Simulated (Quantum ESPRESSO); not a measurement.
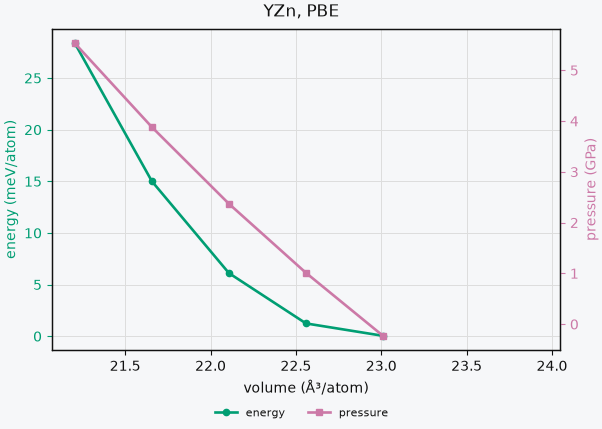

Plotted: energy and pressure against volume for YZn, space group Pm-3m (No. 221).

Structure:
```yaml
crystal:
  lattice:
    - [3.56000, 0.00000, 0.00000]
    - [0.00000, 3.56000, 0.00000]
    - [0.00000, 0.00000, 3.56000]
  atoms:
    - { symbol: Y, position: [0.00000, 0.00000, 0.00000] }
    - { symbol: Zn, position: [0.50000, 0.50000, 0.50000] }
```

Method: plane-wave DFT, no spin polarisation; energies at scaled volumes of the given cell, shape and fractions fixed, counted from the fit's minimum, third-order Birch-Murnaghan fit (Quantum ESPRESSO 7.5). Level: PBE.

k mesh 8×8×8; occupations Fermi–Dirac; smearing width 0.05 eV; potentials SSSP 1.3 efficiency PBE; wave cutoff 748.3 eV; density cutoff 5987 eV.

The points at volume 23.46 Å³/atom and 23.91 Å³/atom are left out of the plot. What values does the calculation give there?

```csv
volume (Å³/atom),energy (meV/atom),pressure (GPa)
23.46,2.15,-1.36
23.91,7.29,-2.38
```

Timing: the PBE equation of state behind this (2 atoms in its input) needed 3.6 min of wall time on one thread of Arm Neoverse V1. Command: `OMP_NUM_THREADS=1 pw.x -in pw.in > pw.out`. The host was shared with other jobs, which can slow a run.
